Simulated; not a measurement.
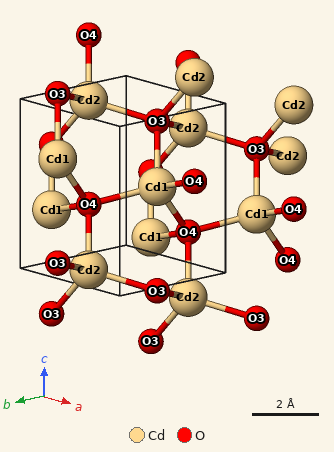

Starting structure of a crystal of CdO (a generated structure, set up in P6_3mc). Style: ball-and-stick. Shown: the cell of the calculation, repeated 2 × 1 × 1 with one cell outlined, from a free direction.

Level of theory: DFT PBE, scalar-relativistic, plane waves, PAW.

Input file:
```yaml
crystal:
  lattice:
    - [3.6316563932, 0.0, 0.0]
    - [-1.8158281966, 3.1451066943, 0.0]
    - [0.0, 0.0, 5.7424615614]
  atoms:
    - { symbol: Cd, position: [0.6666666667, 0.3333333333, 0.4997426253] }
    - { symbol: Cd, position: [0.3333333333, 0.6666666667, -0.0002573747] }
    - { symbol: O, position: [0.6666666667, 0.3333333333, 0.8851792532] }
    - { symbol: O, position: [0.3333333333, 0.6666666667, 0.3851792532] }
basis:
  ecutwfc: 420
kpoints:
  mp_grid: { grid: [12, 12, 8] }
hamiltonian:
  xc: pbe
scf:
  occupations: { method: gaussian, width: 0.1 }
output:
  forces: true
  stress: true
  eigenvalues: true
relax:
  adjacent_minimum: "off"
  f_tol: 0.01
  max_steps: 30
  cell: { stress_tol: 0.1, fix: [volume] }
```

Launched with:
```bash
dft run input.yaml --threads 1 --pin off --max-ram 2560MiB --backend cpu --events-out ev --progress --plain --runs-dir out
```

> Where does the relaxation end?

Over 3 accepted moves (4 points after the start) the energy falls by 0.2 meV per atom. Largest force component: 0.018 eV/Å at the start, under 0.0001 eV/Å at the end. Pressure: 3.03 GPa at the start and 2.92 GPa at the end. The SCF was repeated once at an unchanged geometry on a basis and grid sized afresh for the cell, which shifted the energy by less than 0.05 meV per atom at most. The largest moves relative to the cell, 0.012 Å, are those of Cd1, Cd2, O3 and O4. Cd2 goes along −c. By element the largest moves are Cd 0.012 Å, O 0.012 Å. The drawn cell changes at constant volume: a = b 3.632 → 3.646 Å (+0.4 %), c 5.742 → 5.698 Å (−0.8 %). Near-neighbour distances that change, for instance: Cd1–O3 2.213 → 2.221 Å. The space group stays P6_3mc (No. 186).

The structure at the end:

```
CELL_PARAMETERS angstrom
3.64567 0.00000 0.00000
-1.82284 3.15725 0.00000
0.00000 0.00000 5.69839
ATOMIC_POSITIONS crystal
Cd 0.66667 0.33333 0.49758
Cd 0.33333 0.66667 0.99758
O 0.66667 0.33333 0.88734
O 0.33333 0.66667 0.38734
```

The PBE fixed-volume relaxation behind this (4 atoms in its input) took 34 s of wall time on one thread of Intel Xeon 6975P-C (Granite Rapids), with a peak memory of 0.44 GiB. The host was shared with other jobs. The program was a development build.
